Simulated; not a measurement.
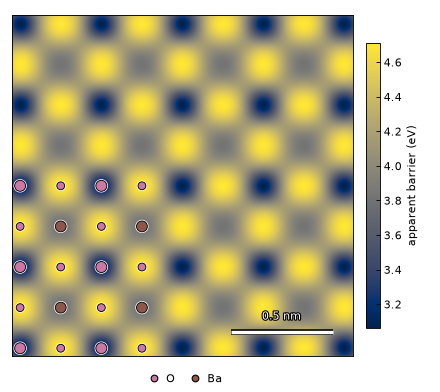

Map of the apparent barrier height, 0.952 eV Å² × (d ln I/dz)², 4.2 Å above BaTiO3(001) (P4/mmm bulk, 6 atomic planes (those closer than 0.6 Å count as one), 10 Å, BaO-terminated) at −1.60 V; lighter colours are higher.

Tersoff–Hamann simulation (s-wave tip); biases are sample biases. Zero bias is put in the middle of the gap by convention. Bias windows are sharp sums over the levels of the k mesh.

Theory: DFT PBE, scalar-relativistic, plane waves, PAW. Cutoff 420 eV, 15 × 15 k-points, Gaussian smearing 0.05 eV, dipole correction. The slab is a cut without reconstruction beyond its cell, at the source's lattice constants, with its lower half held fixed and the rest relaxed. Its faces differ (BaO on top, TiO2 below), so the slab is asymmetric. No spin polarisation (the relaxation was started with spin and lost its moment; a magnetic state may still lie lower). No Hubbard term. The run warns that the functional's potential is rough in the thin density of the vacuum, where the tip is; weak contrasts and barriers may feel it.

> Where is the apparent barrier highest and lowest, and over what range?

It is highest, 4.7 eV, over the sites above the O atoms 1.9 Å below the top plane, and lowest, 3.1 eV, over the top O atoms. The vacuum level lies 1.63 eV above zero bias, 1.99 eV above the highest filled states. The high values lie on or round the bright spots: there the density falls fastest, as the corrugation dies out with height. Even the lowest value lies above that distance.

Of two timed runs behind this (inputs of 15 atoms), the shorter needed 2 min of wall time and the longer 7.2 min, on 2 threads of AMD EPYC 7R43 (Zen 3). For example: PBE relaxation, 7.2 min. Launch command: `dft run input.yaml --threads 2 --pin off --max-ram 4423MiB --backend cpu --events-out ev --progress --plain --runs-dir out`. The hosts were shared, so the times are rough. The program was a development build.
